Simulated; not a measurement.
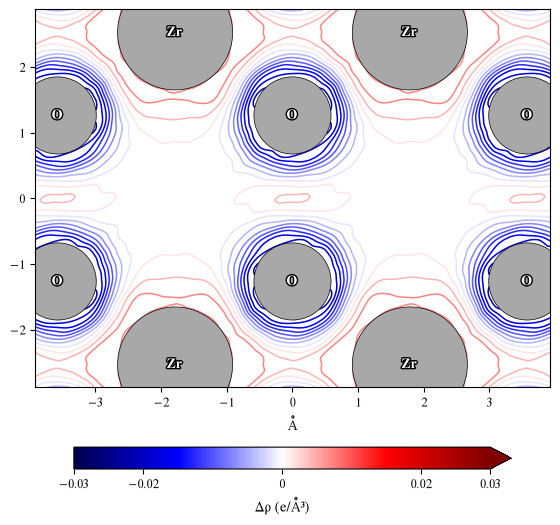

ZrO₂. Difference of the valence pseudo-densities of two functionals at the same geometry, on the (11̄0) plane of the calculation cell: PBE less r2SCAN.

Space group Fm-3m; a cell that goes back to a database of computed crystals (as listed there, or changed since), not necessarily the ambient phase.

Both computed with an electronic-structure code (plane waves, PAW), on the same k-point mesh. Grey discs cover the atomic cores.

```yaml
crystal:
  lattice:
    - [0.00000, 2.52799, 2.52799]
    - [2.52799, 0.00000, 2.52799]
    - [2.52799, 2.52799, 0.00000]
  atoms:
    - { symbol: Zr, position: [0.00000, 0.00000, 0.00000] }
    - { symbol: O, position: [0.75000, 0.75000, 0.75000] }
    - { symbol: O, position: [0.25000, 0.25000, 0.25000] }
```

Where does the change of functional move the electrons?

Against r2SCAN, PBE gives more density around Zr (+0.006 e/Å³ on average at 1.2 Å from the nucleus), less density around O (−0.015 e/Å³ on average at 0.7 Å from the nucleus) and a change of +0.006 e/Å³ at the midpoint of Zr–O.

Wall time of the runs with 3 atoms in the input: PBE single point, 1.2 s; r2SCAN single point, 2.5 s. They ran on one thread of Intel Xeon at 2.3 GHz. The times give a sense of scale, and aren't a controlled comparison. The hosts were shared, and the program was a development build.
